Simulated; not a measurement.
Geometry relaxation, with input and output: C (part 1 of 2)

C (8 atoms in the cell), computed with DFT PBE, scalar-relativistic, plane waves, PAW, PAW set soft_1, no spin polarisation.

The structure derives from an entry of the Crystallography Open Database. Figures and captions count atoms from 1; the log counts them from 0 in places.

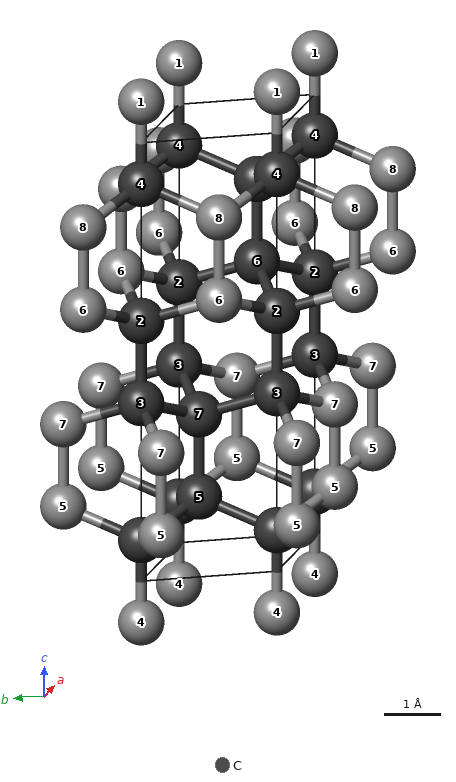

Fig. 1: The starting structure (ball-and-stick view of the cell of the calculation, seen at an oblique angle; neighbours outside the cell are drawn fainter; atoms are numbered from 1 in the order of the input). Near neighbours in the crystal (not all of them lie inside the picture): C has 4 C at 1.54 Å.

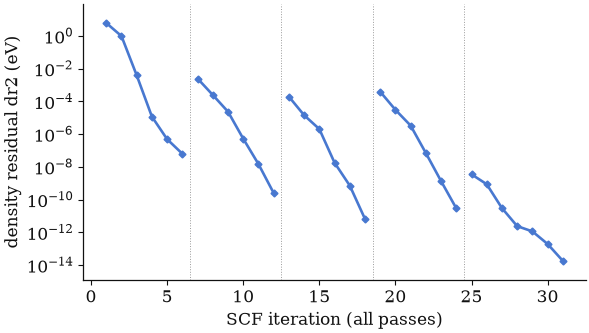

Fig. 2: Convergence of the self-consistent field: density residual dr2 against the SCF iteration. The dotted lines part the SCF passes of the relaxation: geometry steps, rejected trials and re-solves on a re-selected basis. The 5 passes take 6 to 7 iterations each, 31 in all.

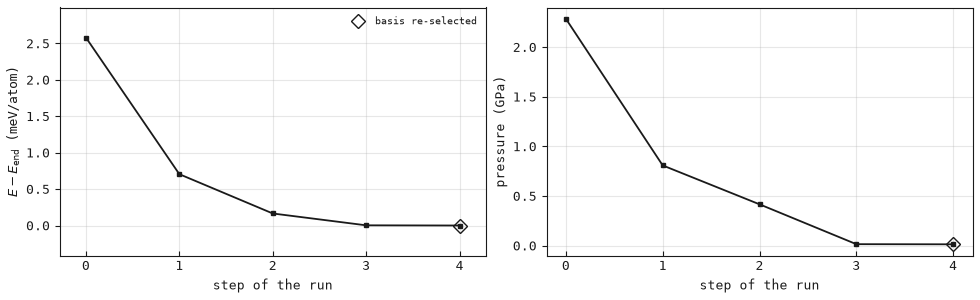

Fig. 3: Progress of the relaxation, step by step (the first geometry is step 0 here and step 1 in the log).

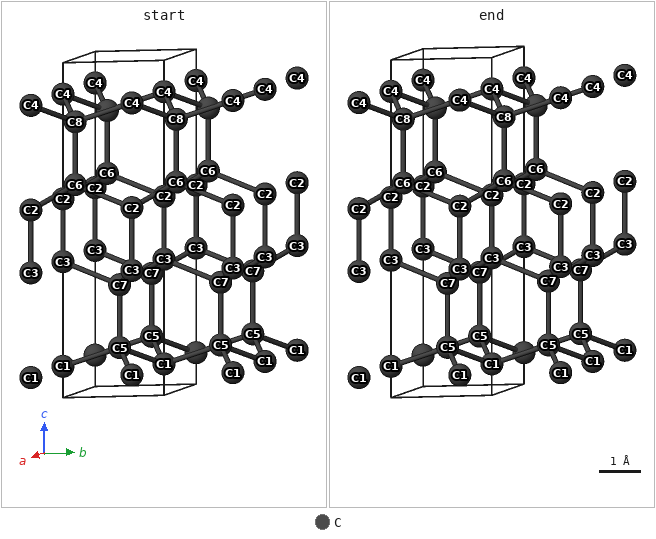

Fig. 4: Before (left) and after (right) the relaxation, at one scale (ball-and-stick view of the cell of the calculation, repeated 2 × 2 × 1, seen slightly off an axis). The largest moves relative to the cell, 0.006 Å, are those of 8 atoms (C1, C2, C3, C4 and others). The drawn cell changes as follows: a = b 2.522 → 2.518 Å (−0.2 %), c 8.237 → 8.305 Å (+0.8 %); the volume changes by +0.5 %. Distances before and after: C5–C7 1.544 → 1.569 Å. The space group stays P6_3/mmc (No. 194). Over 3 geometry steps the energy falls by 2.6 meV per atom. The largest force component goes from 0.33 to 0.0011 eV/Å. The pressure goes from 2.29 to 0.01 GPa. A last SCF at the same geometry on a re-selected plane-wave basis shifts the energy by next to nothing (0.0 meV per atom). (Atoms are counted from 1 in the order of the input.)

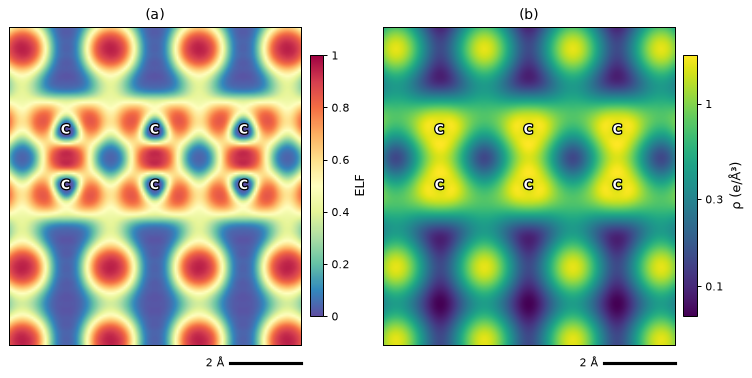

Fig. 5: (a) ELF; (b) valence charge density (pseudo) on the (100) plane of the conventional cell. C–C (1.57 Å): the density is about 1.5 e/Å³ at the midpoint; the ELF peaks at about 0.95 between the atoms (a covalent bond). Away from the nuclei the density in this plane falls to 0.07 e/Å³ at its lowest. The plotted fields are those of the smooth pseudo-waves, so they aren't physical inside the PAW spheres.

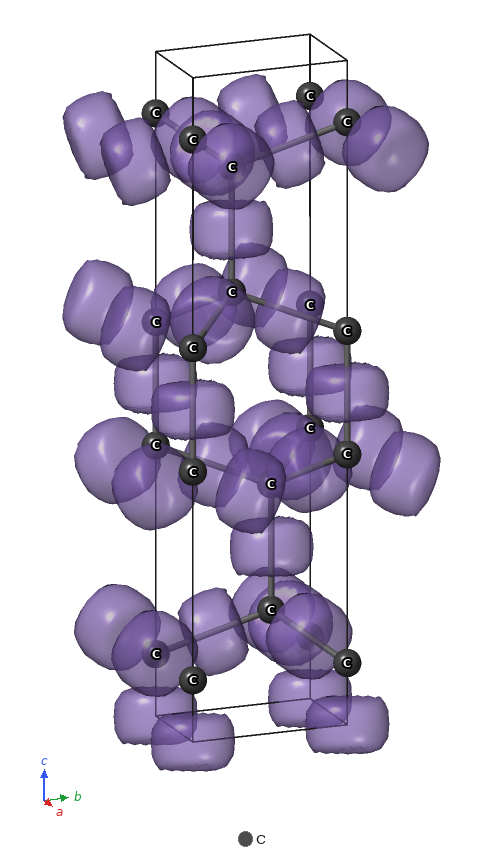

Fig. 6: Isosurface of the electron localisation function at 0.7 (purple), seen slightly off an axis. Only the valence region is drawn (cores and ρ < 0.01 e/Å³ removed). Sticks mark near contacts. The outline is the cell set on symmetry axes.

The input and output of the run follow.

## Input file
```yaml
crystal:
  lattice:
    - [2.5220988435, 0.0, 0.0]
    - [-1.2610494217, 2.1842016693, 0.0]
    - [0.0, 0.0, 8.2371]
  atoms:
    - { symbol: C, position: [0.0, 0.0, 0.09375] }
    - { symbol: C, position: [0.0, 0.0, 0.59375] }
    - { symbol: C, position: [0.0, 0.0, 0.40625] }
    - { symbol: C, position: [0.0, 0.0, 0.90625] }
    - { symbol: C, position: [0.3333333333, 0.6666666667, 0.15625] }
    - { symbol: C, position: [0.6666666667, 0.3333333333, 0.65625] }
    - { symbol: C, position: [0.3333333333, 0.6666666667, 0.34375] }
    - { symbol: C, position: [0.6666666667, 0.3333333333, 0.84375] }
basis:
  ecutwfc: 520.0
kpoints:
  mp_grid: { grid: [12, 12, 4] }
hamiltonian:
  xc: pbe
  pseudopotentials: { kind: paw, paw: { folder: soft_1 } }
scf:
  occupations: { method: gaussian, width: 0.02 }
output:
  forces: true
  stress: true
  eigenvalues: true
  write_density: true
  write_potential: true
  elf: true
  volumetric_format: npy
relax:
  adjacent_minimum: "off"
  f_tol: 0.005
  max_steps: 80
  cell: { stress_tol: 0.05 }
```

Launch command:
```bash
dft run input.yaml --threads 2 --pin off --max-ram 4096MiB --backend cpu --events-out ev --progress --plain --runs-dir out
```

## Output
```
Engine: dft, aarch64-unknown-linux-gnu
Pseudopotentials: kind: paw
Pseudopotential: C, paw, valence charge 4, recommended cutoff 420 eV (normal), [file]
Functional definition: PBE
  parameter kappa = 0.804
  parameter beta = 0.06672455060314922
  exchange = pbe_x(kappa = kappa, mu = beta*pi^2/3)
  correlation = pbe_c(beta = beta)
Crystal: 8 atoms, lattice volume = 45.376 Å³
Basis set: ecut = 520 eV, 1231 PW (Γ), exchange–correlation on 40×40×128 points (8 copies of the dense FFT grid, shifted against one another)
Bands: 24, of which v1, the nominal top of the filled ones, is band 16 counted from 1 (15 counted from 0)
Symmetry: 24 space group operations
Space group: P63/mmc (ITA 194), of the structure as read, at distance tolerance 3.6e-5 Å
k-points: 57 of 576
Non-local potential: C, projectors of the file, l = 0: 2, l = 1: 2, l = 2: 1
PAW form: soft (Blöchl's): semilocal exchange-correlation on the pseudo side does not see the compensation charge
PAW one-centre angular grid: C, 110 points (default); XC on 64 Gauss nodes
Initial density: superposition of atomic densities (chi_scale 0.1, normalization cell)
Initial wavefunctions: pseudopotential atomic-orbital guess
Functional: x = pbe(κ = 0.804, μ = 0.2195149727645171), c = pbe(β = 0.06672455060314922)
SCF iter   1: F=—  HF=-2008.600208 eV  |F-HF|=—  |Δ(HF+E_count)|=         —  Δρ=1.39e-1  dr2=6.18e0  ethr=3.10e-3  ⟨swp⟩=6.0  Hψ=6423  notcnv=0
preconditioner: auto → none  [insulator: Δε(μ)=5.157 eV  Ē_g=17.156 eV  σ=0.020 eV  W_gap=1.00  n_scr=6 (ndim 8)  ℏωp=31.2 eV  f_vac=0.000  D(μ)=0.00/eV (n_scr^D=0)  ε∞_Penn≈4.3]
SCF iter   2: F=—  HF=-2006.626128 eV  |F-HF|=—  |Δ(HF+E_count)|=    1.97e0  Δρ=5.75e-2  dr2=9.72e-1  ethr=3.10e-3  ⟨swp⟩=2.9  Hψ=3271  notcnv=0  defer=131
SCF iter   3: F=—  HF=-2006.376666 eV  |F-HF|=—  |Δ(HF+E_count)|=   2.49e-1  Δρ=5.02e-3  dr2=3.89e-3  ethr=3.04e-3  ⟨swp⟩=2.9  Hψ=2456  notcnv=0  defer=131
SCF iter   4: F=—  HF=-2006.378768 eV  |F-HF|=—  |Δ(HF+E_count)|=   2.10e-3  Δρ=2.65e-4  dr2=1.16e-5  ethr=1.22e-5  ⟨swp⟩=2.8  Hψ=2389  notcnv=0  defer=131
SCF iter   5: F=—  HF=-2006.378756 eV  |F-HF|=—  |Δ(HF+E_count)|=   1.20e-5  Δρ=4.51e-5  dr2=4.85e-7  ethr=3.61e-8  ⟨swp⟩=2.0  Hψ=2272  notcnv=0  defer=131
SCF iter   6: F=-2006.378756 eV  HF=-2006.378756 eV  |F-HF|=3.13e-8  |Δ(HF+E_count)|=   2.21e-7  Δρ=1.27e-5  dr2=6.26e-8  ethr=3.13e-10  ⟨swp⟩=15.7  Hψ=10170  notcnv=0
SCF 1 converged in 6 iterations: F = -2006.378756 eV  dr2 = 6.26e-8
  greatest PAW one-centre occupation: 0.647 electrons in one spin orbital (limit 2), on the C atom at site 7 (counted from 0), in its partial waves of l = 0
relax step   1: F+E_penalty+E_count = -2006.37875628 eV  Δ(F+E_penalty+E_count) = +0.000e0 eV  max|allowed force component| = 3.279e-1 eV/Å  Δτ_max = 0.0000 Å  P = +2.286 GPa  Ω = 45.376 Å³  (6 SCF iters, dr2 threshold 1.00e-7 eV, accepted)
Crystal: 8 atoms, lattice volume = 45.512 Å³
Basis set: ecut = 520 eV, 1243 PW (Γ), exchange–correlation on 40×40×128 points (8 copies of the dense FFT grid, shifted against one another)
Initial density: handed on by an earlier stage of this run
Initial wavefunctions: those handed on with the density
iter 1 solved again at ethr=7.76e-6 eV; its pass at ethr=3.10e-3 eV (dr2=2.48e-3 eV) is discarded
SCF iter   1: F=—  HF=-2006.394314 eV  |F-HF|=—  |Δ(HF+E_count)|=         —  Δρ=2.85e-3  dr2=2.48e-3  ethr=7.76e-6  ⟨swp⟩=2.5  Hψ=9032  notcnv=0
preconditioner: auto → none  [insulator: Δε(μ)=4.498 eV  Ē_g=16.992 eV  σ=0.020 eV  W_gap=1.00  n_scr=6 (ndim 8)  ℏωp=31.1 eV  f_vac=0.000  D(μ)=0.00/eV (n_scr^D=0)  ε∞_Penn≈4.4]
SCF iter   2: F=—  HF=-2006.393768 eV  |F-HF|=—  |Δ(HF+E_count)|=   5.47e-4  Δρ=1.14e-3  dr2=2.46e-4  ethr=7.74e-6  ⟨swp⟩=2.2  Hψ=2178  notcnv=0
SCF iter   3: F=—  HF=-2006.393761 eV  |F-HF|=—  |Δ(HF+E_count)|=   6.33e-6  Δρ=3.47e-4  dr2=2.33e-5  ethr=7.68e-7  ⟨swp⟩=2.4  Hψ=2314  notcnv=0
iter 4 did not close the SCF: its close was put off for the readings that it lacked (scf_convergence_deferred on its scf_iter line)
SCF iter   4: F=-2006.393764 eV  HF=-2006.393764 eV  |F-HF|=3.21e-7  |Δ(HF+E_count)|=   2.46e-6  Δρ=6.00e-5  dr2=5.22e-7  ethr=7.27e-8  ⟨swp⟩=2.2  Hψ=1899  notcnv=0
iter 5 did not close the SCF: its close was put off for the readings that it lacked (scf_convergence_deferred on its scf_iter line)
SCF iter   5: F=-2006.393764 eV  HF=-2006.393764 eV  |F-HF|=5.91e-9  |Δ(HF+E_count)|=   4.02e-7  Δρ=8.77e-6  dr2=1.47e-8  ethr=1.63e-9  ⟨swp⟩=2.4  Hψ=2280  notcnv=0
SCF iter   6: F=-2006.393764 eV  HF=-2006.393764 eV  |F-HF|=2.08e-10  |Δ(HF+E_count)|=   8.50e-9  Δρ=1.18e-6  dr2=2.49e-10  ethr=4.59e-11  ⟨swp⟩=5.5  Hψ=7218  notcnv=0
SCF 2 converged in 6 iterations: F = -2006.393764 eV  dr2 = 2.49e-10
  greatest PAW one-centre occupation: 0.647 electrons in one spin orbital (limit 2), on the C atom at site 3 (counted from 0), in its partial waves of l = 0
relax step   2: F+E_penalty+E_count = -2006.39376409 eV  Δ(F+E_penalty+E_count) = -1.501e-2 eV  max|allowed force component| = 3.616e-1 eV/Å  Δτ_max = 0.0073 Å  P = +0.809 GPa  Ω = 45.512 Å³  energy of the carried Pulay correction = -1.335e-5 eV  (6 SCF iters, dr2 threshold 8.00e-7 eV, accepted)
Crystal: 8 atoms, lattice volume = 45.557 Å³
iter 1 solved again at ethr=6.25e-7 eV; its pass at ethr=3.10e-3 eV (dr2=2.00e-4 eV) is discarded
SCF iter   1: F=—  HF=-2006.398130 eV  |F-HF|=—  |Δ(HF+E_count)|=         —  Δρ=7.21e-4  dr2=1.94e-4  ethr=6.25e-7  ⟨swp⟩=2.9  Hψ=7850  notcnv=0
preconditioner: auto → none  [insulator: Δε(μ)=4.505 eV  Ē_g=16.983 eV  σ=0.020 eV  W_gap=1.00  n_scr=6 (ndim 8)  ℏωp=31.1 eV  f_vac=0.000  D(μ)=0.00/eV (n_scr^D=0)  ε∞_Penn≈4.4]
SCF iter   2: F=—  HF=-2006.398081 eV  |F-HF|=—  |Δ(HF+E_count)|=   4.90e-5  Δρ=2.74e-4  dr2=1.43e-5  ethr=6.07e-7  ⟨swp⟩=2.0  Hψ=1859  notcnv=0
SCF iter   3: F=—  HF=-2006.398081 eV  |F-HF|=—  |Δ(HF+E_count)|=   6.79e-7  Δρ=1.13e-4  dr2=2.03e-6  ethr=4.47e-8  ⟨swp⟩=2.1  Hψ=2244  notcnv=0
iter 4 did not close the SCF: its close was put off for the readings that it lacked (scf_convergence_deferred on its scf_iter line)
SCF iter   4: F=-2006.398082 eV  HF=-2006.398082 eV  |F-HF|=1.21e-8  |Δ(HF+E_count)|=   5.12e-7  Δρ=1.11e-5  dr2=1.78e-8  ethr=6.34e-9  ⟨swp⟩=2.4  Hψ=2249  notcnv=0
iter 5 did not close the SCF: its close was put off for the readings that it lacked (scf_convergence_deferred on its scf_iter line)
SCF iter   5: F=-2006.398082 eV  HF=-2006.398082 eV  |F-HF|=4.29e-10  |Δ(HF+E_count)|=   1.39e-8  Δρ=2.00e-6  dr2=7.11e-10  ethr=5.57e-11  ⟨swp⟩=2.7  Hψ=2343  notcnv=0
SCF iter   6: F=-2006.398082 eV  HF=-2006.398082 eV  |F-HF|=7.05e-12  |Δ(HF+E_count)|=  5.54e-10  Δρ=1.86e-7  dr2=6.52e-12  ethr=2.22e-12  ⟨swp⟩=4.8  Hψ=6402  notcnv=0
SCF 3 converged in 6 iterations: F = -2006.398082 eV  dr2 = 6.52e-12
relax step   3: F+E_penalty+E_count = -2006.39808199 eV  Δ(F+E_penalty+E_count) = -4.318e-3 eV  max|allowed force component| = 1.888e-1 eV/Å  Δτ_max = 0.0029 Å  P = +0.417 GPa  Ω = 45.557 Å³  energy of the carried Pulay correction = -1.775e-5 eV  (6 SCF iters, dr2 threshold 8.00e-7 eV, accepted)
Crystal: 8 atoms, lattice volume = 45.602 Å³
iter 1 solved again at ethr=1.23e-6 eV; its pass at ethr=3.10e-3 eV (dr2=3.95e-4 eV) is discarded
```

Timing: the PBE cell relaxation behind this (8 atoms in its input) took 25 s of wall time on 2 threads of Arm Neoverse N1, with a peak memory of 0.36 GiB. The host was shared, and the program was a development build.
